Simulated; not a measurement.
## Geometry relaxation, with input and output: CuW13Se28 (charge −1) (part 1 of 5)

- system: CuW13Se28 (defect cell, 42 atoms in the cell, total charge −1)
- method: DFT PBE+D3(BJ), scalar-relativistic, plane waves, PAW, spin-polarised

The structure derives from a Materials Project entry. It belongs to a series of runs on one base structure; here: Cu on a W site (d), charge -1, atoms relaxed at the host's cell. Figures and captions count atoms from 1; the log counts them from 0 in places.

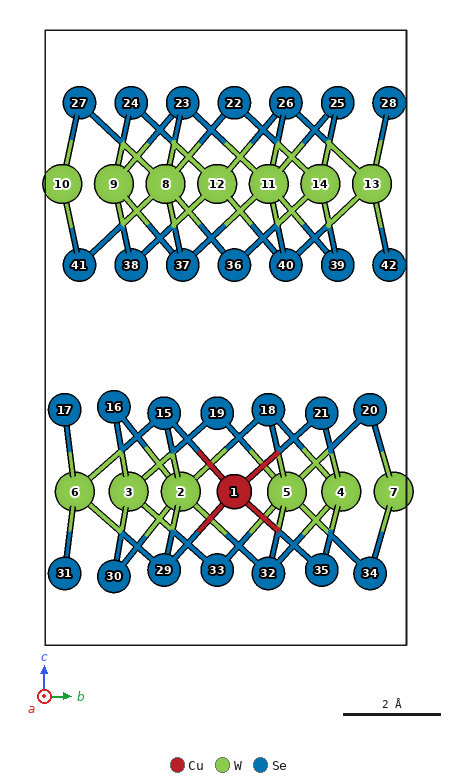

Fig. 1: The starting structure (ball-and-stick view of the cell of the calculation, along the a axis; atoms are numbered from 1 in the order of the input). An atom can appear more than once, as a periodic image. Near neighbours in the periodic cell (some may lie outside the picture): Cu has 6 Se at 2.52 Å; W has 6 Se at 2.51 to 2.55 Å; Se has 1 Cu at 2.52 Å and 2 W at 2.54 to 2.55 Å; Se has 3 W at 2.51 to 2.54 Å.

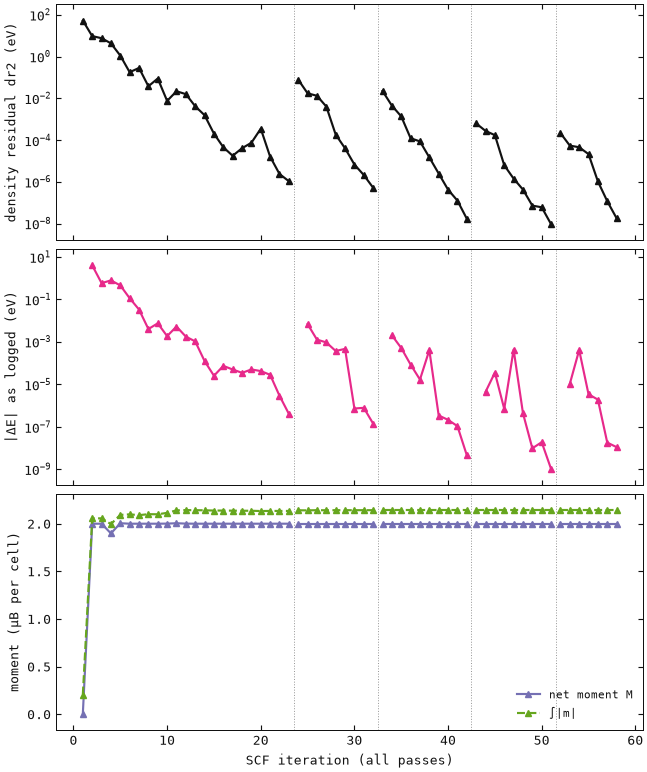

Fig. 2: Convergence of the self-consistent field: density residual dr2, size of the energy change and magnetic moment against the SCF iteration. The dotted lines part the SCF passes of the relaxation: geometry steps, rejected trials and re-solves on a re-selected basis. The 5 passes take 7 to 23 iterations each, 58 in all. The net moment goes from 0.0 to 2.0 μB per cell.

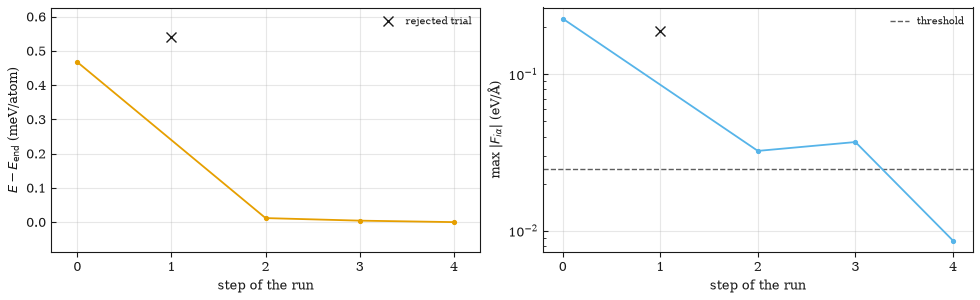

Fig. 3: Progress of the relaxation, step by step (the first geometry is step 0 here and step 1 in the log).

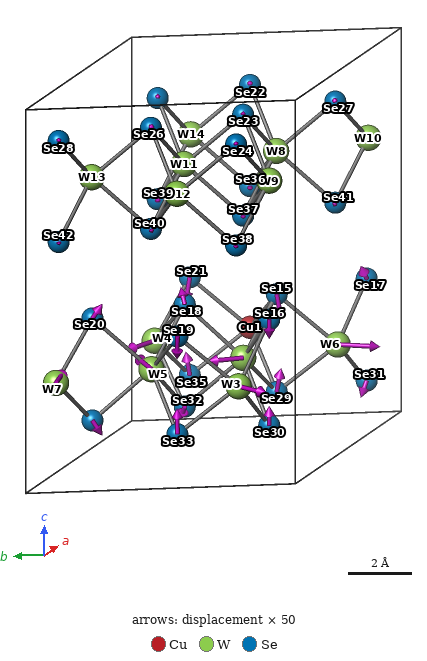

Fig. 4: The starting structure with the displacements as pink arrows, magnified 50 times (ball-and-stick view of the cell of the calculation, seen at an oblique angle). The largest moves, 0.028 Å, are those of W4, W5 and W6. By element the largest moves are W 0.028 Å, Se 0.017 Å. Cu stays in place. The cell stays as it was. Among the contacts that change: Cu1–Se15 2.523 → 2.514 Å, W4–Se21 2.543 → 2.552 Å, W2–Se18 2.539 → 2.532 Å, W2–Se16 2.526 → 2.520 Å. After 4 geometry steps the energy has fallen by 0.5 meV per atom. Largest force component: 0.23 eV/Å at the start, 0.0087 eV/Å at the end. The line search rejected the trial step at point 1 (counted from 0) and went back. (Atoms are counted from 1 in the order of the input.)

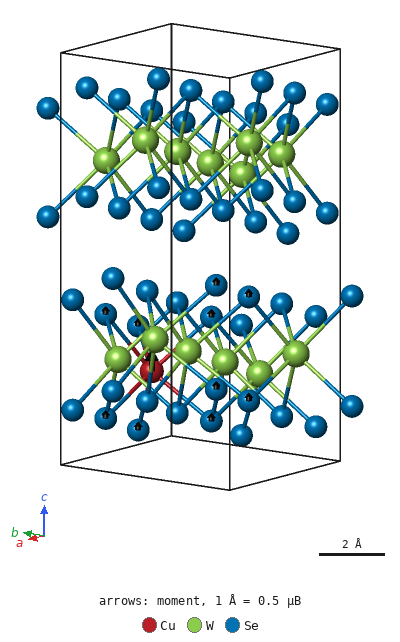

Fig. 5: Magnetic moments of the sites as black arrows (ball-and-stick view of the cell of the calculation, seen at an oblique angle; bonded neighbours outside the cell are drawn too); small moments hardly show. The run is collinear, so the axis drawn is arbitrary. Site moments: Cu1 (0.36 μB); Se15, Se19, Se21, Se29, Se33, Se35 (0.13 μB). They are counted near the atoms and needn't add up to the moment of the cell. Atoms are counted from 1 in the order of the input.

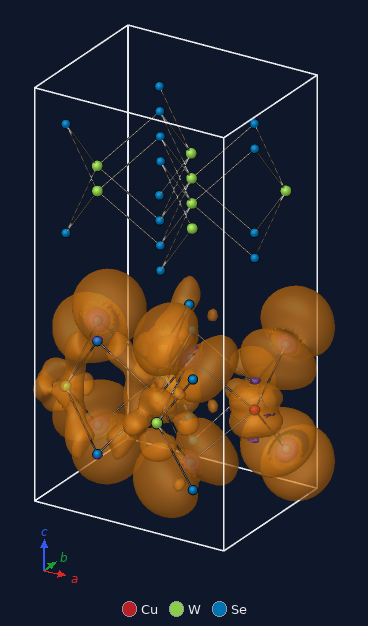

Fig. 6: Isosurfaces of the magnetisation density (up minus down) at +0.005 (orange) and −0.005 e/Å³ (purple), seen slightly off an axis. Sticks mark near contacts. The outline is the calculation cell. The largest spin moments sit on Cu: +0.4 μB in one cell of 42 atoms. The cell of the calculation (42 atoms) carries 2.0 μB net. In a PAW calculation such maps are meaningful between the atoms, not at the nuclei.

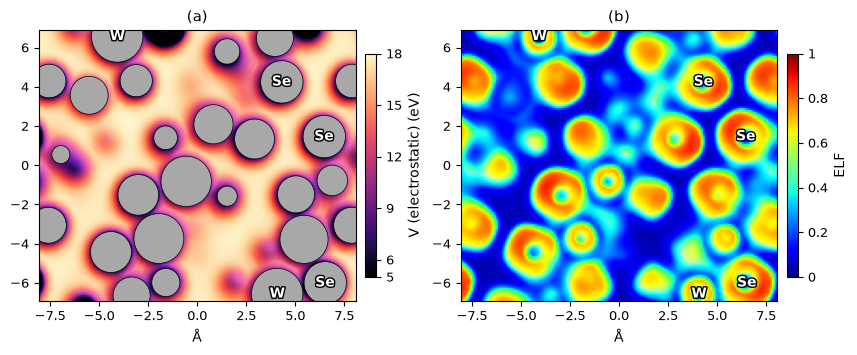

Fig. 7: (a) electrostatic potential (local pseudopotential plus Hartree) felt by an electron; (b) ELF on the (111) plane of the calculation cell. Grey discs, where drawn, cover atomic cores. Atoms in the plane: W and Se. W–Se (2.52 Å): the ELF is about 0.50 at the midpoint. The strong features right at W lie inside the PAW spheres (semicore, d or f shells) and say nothing about bonding. Outside the cores the potential energy rises away from the atoms and is highest about 2.0 Å from the nearest atoms; outside the discs it spans about 12 eV, and its zero is arbitrary.

These pictures come from the run below.

## Input file
```yaml
crystal:
  lattice:
    - [1.639520277, -8.5191972597, 0.0]
    - [6.5580811083, 5.6794648397, 0.0]
    - [0.0, 0.0, 12.7928245273]
  atoms:
    - { symbol: Cu, position: [0.9047619048, 0.5238095238, 0.2499907236], spin: 2.0 }
    - { symbol: W, position: [0.4639525558, 0.375617239, 0.2499921235] }
    - { symbol: W, position: [0.0529541896, 0.2311924597, 0.2499921235] }
    - { symbol: W, position: [0.759274789, 0.8197370762, 0.2499920753] }
    - { symbol: W, position: [0.3461765729, 0.6692966396, 0.2499920753] }
    - { symbol: W, position: [0.6088343524, 0.0823948557, 0.2499920753] }
    - { symbol: W, position: [0.1973789689, 0.9646188728, 0.2499921235] }
    - { symbol: W, position: [0.6667698466, 0.3332784958, 0.7500079643] }
    - { symbol: W, position: [0.2380952381, 0.1904761905, 0.7500082197] }
    - { symbol: W, position: [0.8094595253, 0.0477452838, 0.7500082457] }
    - { symbol: W, position: [0.5240000442, 0.6191119033, 0.7500082457] }
    - { symbol: W, position: [0.0952929327, 0.4763484936, 0.7500079643] }
    - { symbol: W, position: [0.3808261448, 0.9045713843, 0.7500082457] }
    - { symbol: W, position: [0.9522229349, 0.761801582, 0.7500079643] }
    - { symbol: Se, position: [0.6629724472, 0.3295309939, 0.3774325393] }
    - { symbol: Se, position: [0.2380952381, 0.1904761905, 0.3878182284] }
    - { symbol: Se, position: [0.8106635299, 0.0541183393, 0.3830305214] }
    - { symbol: Se, position: [0.5291690951, 0.6179078986, 0.3830305214] }
    - { symbol: Se, position: [0.0990404347, 0.4762985961, 0.3774325393] }
    - { symbol: Se, position: [0.3744530892, 0.8994023334, 0.3830305214] }
    - { symbol: Se, position: [0.9522728324, 0.7655989814, 0.3774325393] }
    - { symbol: Se, position: [0.9047619048, 0.5238095238, 0.8818414455] }
    - { symbol: Se, position: [0.4764808248, 0.3808635901, 0.8816968633] }
    - { symbol: Se, position: [0.0477078384, 0.2384743775, 0.8816968633] }
    - { symbol: Se, position: [0.7622232294, 0.8098568932, 0.8818235222] }
    - { symbol: Se, position: [0.3333479495, 0.6663481991, 0.8818235222] }
    - { symbol: Se, position: [0.6187145354, 0.0952234791, 0.8818235222] }
    - { symbol: Se, position: [0.1900970511, 0.9520906038, 0.8816968633] }
    - { symbol: Se, position: [0.6629694054, 0.3295301282, 0.1225519436] }
    - { symbol: Se, position: [0.2380952381, 0.1904761905, 0.1121665722] }
    - { symbol: Se, position: [0.8106627467, 0.0541194556, 0.116955688] }
    - { symbol: Se, position: [0.5291709946, 0.6179086818, 0.116955688] }
    - { symbol: Se, position: [0.0990413004, 0.47629642, 0.1225519436] }
    - { symbol: Se, position: [0.374451973, 0.899400434, 0.116955688] }
    - { symbol: Se, position: [0.9522750086, 0.7656020232, 0.1225519436] }
    - { symbol: Se, position: [0.9047619048, 0.5238095238, 0.6181725955] }
    - { symbol: Se, position: [0.4764801157, 0.3808632991, 0.6183181266] }
    - { symbol: Se, position: [0.0477081295, 0.2384739595, 0.6183181266] }
    - { symbol: Se, position: [0.7622229321, 0.8098562187, 0.618191125] }
    - { symbol: Se, position: [0.3333475723, 0.6663484965, 0.618191125] }
    - { symbol: Se, position: [0.6187152099, 0.0952238563, 0.618191125] }
    - { symbol: Se, position: [0.1900974691, 0.9520913129, 0.6183181266] }
  host:
    lattice:
      - [3.2790405541, 0.0, 0.0]
      - [-1.639520277, 2.8397324199, 0.0]
      - [0.0, 0.0, 12.7928245273]
    atoms:
      - { symbol: W, position: [0.6666666667, 0.3333333333, 0.2500158825] }
      - { symbol: W, position: [0.3333333333, 0.6666666667, 0.7499841175] }
      - { symbol: Se, position: [0.3333333333, 0.6666666667, 0.3816757888] }
      - { symbol: Se, position: [0.6666666667, 0.3333333333, 0.8816435852] }
      - { symbol: Se, position: [0.3333333333, 0.6666666667, 0.1183564148] }
      - { symbol: Se, position: [0.6666666667, 0.3333333333, 0.6183242112] }
total_charge: -1
basis:
  ecutwfc: 420
  xc_grid: 2
kpoints:
  mp_grid: { grid: [2, 2, 2], shift: [0.0, 0.0, 0.0] }
hamiltonian:
  xc: pbe
  dispersion: d3bj
scf:
  occupations: { method: gaussian, width: 0.01 }
output:
  forces: true
  stress: false
  eigenvalues: true
  populations: true
  charged_corrections:
    defect_position: [0.9047619, 0.52380952, 0.25001588]
    epsilon: [[15.759, 0.0, 0.0], [0.0, 15.759, 0.0], [0.0, 0.0, 8.2223]]
  write_density: true
  write_potential: true
  elf: true
  volumetric_format: npy
magnetization:
  spin_polarized: true
relax:
  adjacent_minimum: "off"
  f_tol: 0.025
  max_steps: 45
```

Launch command:
```bash
dft run input.yaml --threads 4 --pin off --max-ram 10240MiB --backend cpu --events-out ev --progress --plain --runs-dir out
```

## Log
```
Warning: the atoms were moved onto the symmetric positions of the space group found under crystal.symmetry.tolerance 1.0e-5 (fractional; no operation is sought that the atoms, as they stand in a round, miss by more than twice it, and no atom is moved by as much as it), and the run uses the moved positions. Before a round's move an operation carried an atom to 2.37e-4 Å from where it should land, the largest such distance. Atom 0 (counting from 0) moved farthest, by 1.19e-4 Å; the longest move in fractions of the cell, of whichever atom, is 0.92 of the tolerance, in 1 round. To run the atoms as typed, lower crystal.symmetry.tolerance until the operations that they miss are no longer found, or set crystal.symmetry.detect: false (a key that needs symmetry detection or time reversal refuses this as the deck is read). The positions used, in the order of the run's atom list: position: [0.9047619047666666, 0.5238095238095238, 0.25]; position: [0.4639525558, 0.3756172389761905, 0.25]; position: [0.0529541896, 0.23119245967619048, 0.25]; position: [0.759274789, 0.8197370761761905, 0.25]; position: [0.3461765729, 0.6692966395761905, 0.25]; position: [0.6088343524, 0.08239485567619048, 0.25]; position: [0.1973789689, 0.9646188727761905, 0.25]; position: [0.6667698466, 0.3332784958095238, 0.75]; position: [0.2380952381, 0.1904761904761905, 0.75]; position: [0.8094595252666666, 0.0477452837761905, 0.75]; position: [0.5240000442333334, 0.6191119033095238, 0.75]; position: [0.09529293276666667, 0.47634849364285714, 0.75]; position: [0.3808261448, 0.9045713843428571, 0.75]; position: [0.9522229349333333, 0.7618015819761905, 0.75]; position: [0.6629709262666666, 0.3295305610428571, 0.37744029785]; position: [0.2380952381, 0.1904761904761905, 0.3878258281]; position: [0.8106631383333334, 0.054118897476190496, 0.38303741669999997]; position: [0.5291700448666666, 0.6179082902428571, 0.38303741669999997]; position: [0.09904086753333334, 0.4762975080761905, 0.37744029785]; position: [0.3744525311, 0.8994013837095238, 0.38303741669999997]; position: [0.9522739205, 0.7656005023095238, 0.37744029785]; position: [0.9047619047666666, 0.5238095238095238, 0.8818344249999999]; position: [0.47648047025, 0.3808634446095238, 0.88168936835]; position: [0.04770798396666666, 0.23847416849285716, 0.88168936835]; position: [0.7622230807666667, 0.8098565559428571, 0.8818161985999999]; position: [0.3333477609, 0.6663483478095238, 0.8818161985999999]; position: [0.6187148726333334, 0.09522366767619048, 0.8818161985999999]; position: [0.19009726008333333, 0.9520909583261905, 0.88168936835]; position: [0.6629709262666666, 0.3295305610428571, 0.12255970215]; position: [0.2380952381, 0.1904761904761905, 0.11217417189999998]; position: [0.8106631383333334, 0.054118897476190496, 0.11696258329999999]; position: [0.5291700448666666, 0.6179082902428571, 0.11696258329999999]; position: [0.09904086753333334, 0.4762975080761905, 0.12255970215]; position: [0.3744525311, 0.8994013837095238, 0.11696258329999999]; position: [0.9522739205, 0.7656005023095238, 0.12255970215]; position: [0.9047619047666666, 0.5238095238095238, 0.6181655749999999]; position: [0.47648047025, 0.3808634446095238, 0.61831063165]; position: [0.04770798396666666, 0.23847416849285716, 0.61831063165]; position: [0.7622230807666667, 0.8098565559428571, 0.6181838013999998]; position: [0.3333477609, 0.6663483478095238, 0.6181838013999998]; position: [0.6187148726333334, 0.09522366767619048, 0.6181838013999998]; position: [0.19009726008333333, 0.9520909583261905, 0.61831063165]; The lattice was moved too: crystal.lattice keeps the space group found at crystal.symmetry.tolerance 1.0e-5 only nearly: the operation that it misses by the most changes a squared length by the fraction 1.64e-11. The run uses the lattice that is a stretch of the typed one, with no rotation, onto the one that keeps every operation to a double's rounding (on a very oblique basis the stretch itself rounds by more); the deck's lattice vector that moved farthest moved by 4.11e-11 Å. To run the lattice as typed, set crystal.symmetry.detect: false, as for the atoms. crystal.lattice made exact, in Å and degrees: [[1.6395202769701507, -8.519197259728305, 0.0], [6.558081108290412, 5.679464839740001, 0.0], [0.0, 0.0, 12.7928245273]]. Pasted over the deck's crystal.lattice, beside positions in fractional coordinates, it runs the same cell (given as lengths and angles, that cell in the form's own orientation, a rigid turn of the misfit's size from the one run here, for which a checkpoint.post_process_only pass over this run's state can be refused: where this run relaxes nothing, give such a pass this deck's own crystal.lattice, as typed; behind a relaxation, as crystal.lattice, the state's own cell, identity.cell in its checkpoint.json), and a matrix so pasted ends this notice, except on a very skew basis of the lattice, where the rounding of the pasted numbers themselves can read as a misfit: the cell is then moved again, and that move is told again. The lattice as run is in this notice's lattice.as_run_ang field (Run.prep()["deck_notices"] in Python, the deck_notice line of an events file, deck_notices of dft run --dry-run=json, or deck_notices in record.json in the deck's checkpoint.write directory).
Engine: dft, x86_64-unknown-linux-gnu
Pseudopotentials: kind: paw
Pseudopotential: Cu, paw, valence charge 19, recommended cutoff 420 eV (normal), Cu.paw
Pseudopotential: W, paw, valence charge 14, recommended cutoff 420 eV (normal), W.paw
Pseudopotential: Se, paw, valence charge 16, recommended cutoff 420 eV (normal), Se.paw
Functional definition: PBE
  parameter kappa = 0.804
  parameter beta = 0.06672455060314922
  exchange = pbe_x(kappa = kappa, mu = beta*pi^2/3)
  correlation = pbe_c(beta = beta)
Crystal: 42 atoms, lattice volume = 833.851 Å³
Basis set: ecut = 420 eV, 16321 PW (Γ), exchange–correlation on 120×120×180 points (8 copies of the dense FFT grid, shifted against one another)
Bands: 392, of which v1, the nominal top of the filled ones, is band 325 counted from 1 (324 counted from 0)
Symmetry: 6 space group operations
Space group: P-6 (ITA 174), of the structure as read, at distance tolerance 9.4e-5 Å
Magnetic group: BNS 174.133 (UNI 1363), of the structure as read, at distance tolerance 9.4e-5 Å
k-points: 4 of 8
Non-local potential: Cu, projectors of the file, l = 0: 3, l = 1: 2, l = 2: 3, l = 3: 1
Non-local potential: W, projectors of the file, l = 0: 3, l = 1: 2, l = 2: 2, l = 3: 1
Non-local potential: Se, projectors of the file, l = 0: 2, l = 1: 2, l = 2: 3, l = 3: 1
PAW form: soft (Blöchl's): semilocal exchange-correlation on the pseudo side does not see the compensation charge
PAW one-centre angular grid: Cu, 590 points (default); XC on 64 Gauss nodes
PAW one-centre angular grid: W, 590 points (default); XC on 64 Gauss nodes
PAW one-centre angular grid: Se, 590 points (default); XC on 64 Gauss nodes
Initial density: superposition of atomic densities (chi_scale 0.1, normalization cell, long waves kept (reshape's long-wave potential 0.41 eV rms))
Starting moments: Σ|m| = 2 μB on 1 of 42 sites
Initial wavefunctions: pseudopotential atomic-orbital guess
Functional: x = pbe(κ = 0.804, μ = 0.2195149727645171), c = pbe(β = 0.06672455060314922)
```

Timing: the PBE+D3(BJ) relaxation behind this (42 atoms in its input) needed 4.1 min (wall time) on 4 threads of Intel Xeon 6975P-C (Granite Rapids), with a peak memory of 6 GiB. The machine was shared, and the program was a development build.
